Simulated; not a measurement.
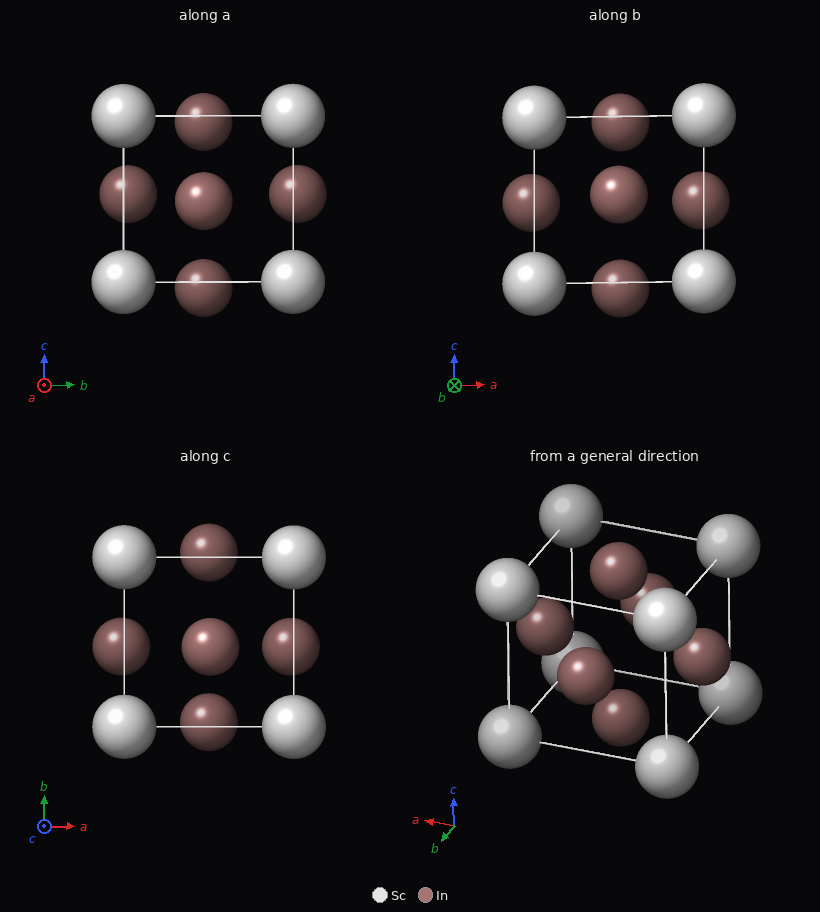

View along the a axis, along the b axis, along the c axis and from a general direction, drawn as a spheres-only model. One unit cell is framed, with atoms on its boundary repeated.

Size of the cell: a = 4.546 Å, b = 4.546 Å, c = 4.452 Å, α = 89.92°, β = 89.18°, γ = 90.05°.

Work out the formula from the picture.

ScIn₃. The cell holds 1 Sc, 3 In, counting shared atoms by their share.

Identify the parent structure behind the distortion.

It is a distorted form of a primitive cubic structure, space group Pm-3m (No. 221) within 0.45 Å: Cu₃Au (L1₂) type.

The starting point was a structure as deposited in the Crystallography Open Database. The cell was then strained or its atoms displaced on purpose. The program was used for an electronic-structure calculation on it.

At this level of theory the cell isn't at rest (force components up to 1.3 eV/Å), so its distances can differ from those at equilibrium, the more so the softer the solid.

The PBE single point behind this (4 atoms in its input) took 2.7 s of wall time on 2 threads (processor not recorded). The program was a development build.
